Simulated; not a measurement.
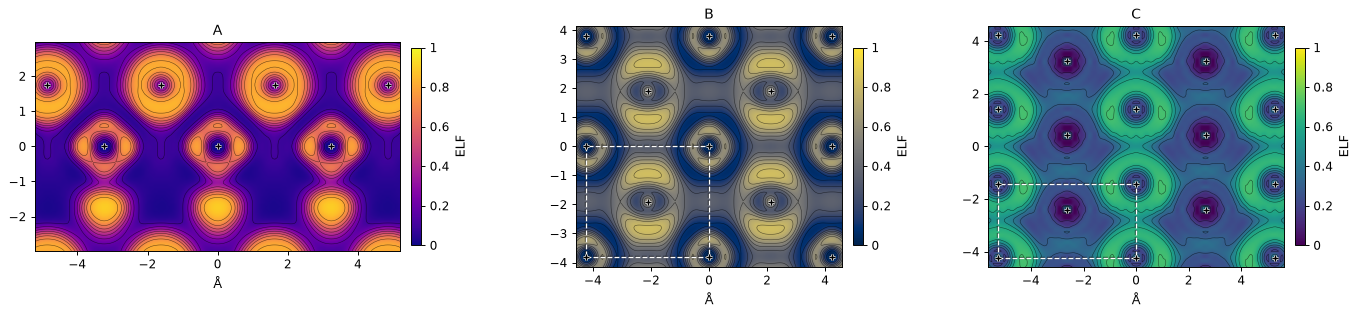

The ELF of 3 systems, each on a plane through atoms (crosses mark nuclei in the plane).

Theory: Kohn-Sham DFT of a periodic cell, HSEsol, built-in PAW.

System 1: TiSi, the (100) plane of the conventional cell. Space group Cmmm; a cell that goes back to a database of computed crystals (as listed there, or changed since), not necessarily the ambient phase; computed pressure about −5 GPa in this cell.

```
Ti Si
1.0
     3.63236    0.00000    0.00000
     0.00000    4.23525    0.00000
     0.00000    0.00000    3.80393
Ti Si
2 2
Direct
  0.00000 0.50000 0.00000
  0.50000 0.00000 0.00000
  0.00000 0.00000 0.50000
  0.50000 0.50000 0.50000
```

System 2: GaAs, the (100) plane of the conventional cell. Space group Pmm2; a cell that goes back to a database of computed crystals (as listed there, or changed since), not necessarily the ambient phase; computed pressure about −6 GPa in this cell.

```
CELL_PARAMETERS angstrom
2.67506 0.00000 0.00000
0.00000 5.26948 0.00000
0.00000 0.00000 2.82210
ATOMIC_POSITIONS crystal
As 0.00000 0.00000 0.00061
Ga 0.00000 0.50000 0.64939
```

System 3: TiO, the (110) plane of the conventional cell. Space group P-6m2; computed pressure about −46 GPa in this cell.

```yaml
crystal:
  lattice:
    - [3.03100, 0.00000, 0.00000]
    - [-1.51550, 2.62492, 0.00000]
    - [0.00000, 0.00000, 3.23770]
  atoms:
    - { symbol: Ti, position: [0.66667, 0.33333, 0.00000] }
    - { symbol: O, position: [0.00000, 0.00000, 0.50000] }
```

### Which map belongs to which system?

Panel A is system 3, TiO: the plane holds Ti and O. Ti–O (2.38 Å): the ELF peaks at about 0.85 in the valence shell of O, 0.6 Å from its nucleus, and is about 0.10 at the midpoint; no localised pair shows between them. Panel B is system 1, TiSi: the plane holds Ti and Si. Ti–Si (2.85 Å): the ELF peaks at about 0.70 in the valence shell of Si, 1.0 Å from its nucleus, and is about 0.35 at the midpoint. Panel C is system 2, GaAs: the plane holds As and Ga. Ga–As (2.82 Å): the ELF is about 0.55 at the midpoint.

Timing: 3 timed runs behind this (HSEsol band structure; inputs of 2 atoms) took 23 to 45 s of wall time each, on one NVIDIA H100 GPU, with 2 threads of AMD EPYC 7R13 (Zen 3). The hosts were shared, so the times are rough. The program was a development build.
